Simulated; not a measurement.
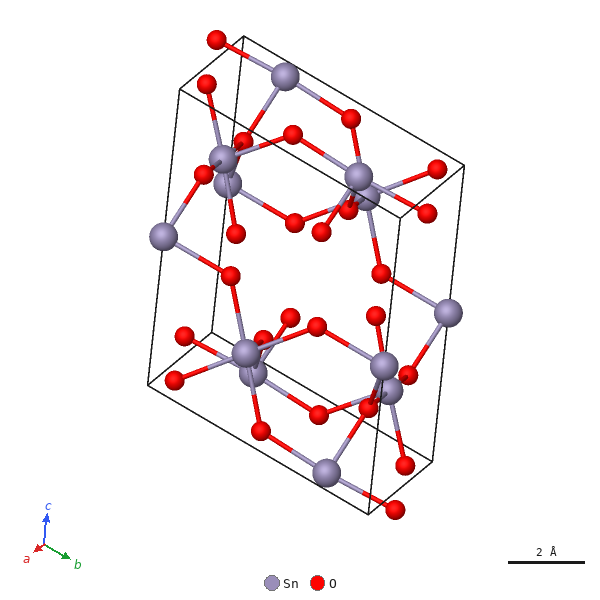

View slightly off an axis, drawn as a ball-and-stick model. Atoms at the boundary of the supercell (the box) are drawn once for each face, edge or corner they touch. The host is SnO$_{2}$, in a cell of 24 sites, and the cell carries a charge of -3.

Question: Describe the defect.

Answer: A tin vacancy. Around the empty site lie six O at about 2.2 Å.

Run with an electronic-structure code, DFT PBE, scalar-relativistic, plane waves, PAW and these settings: a 420 eV plane-wave basis, a 3×3×3 k-point grid, Gaussian smearing of 0.01 eV, collinear spins.

Question: Is the defect magnetic?

Answer: Yes, a net moment of 1.0 μB per cell in this solution.

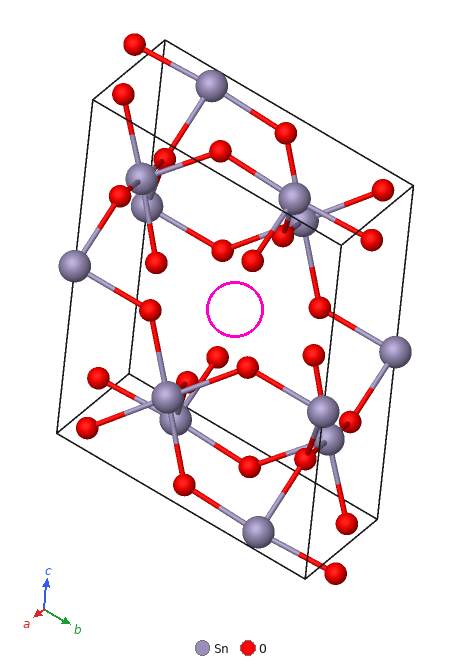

The same cell with a ring at the defect's site.

The atoms were relaxed in the host's cell with DFT PBE, scalar-relativistic, plane waves, PAW.

Run time: the PBE relaxation behind this (23 atoms in its input) needed 52 s of wall time on 4 threads of Arm Neoverse V2, with a peak memory of 1.5 GiB. The machine was shared, and the program was a development build.
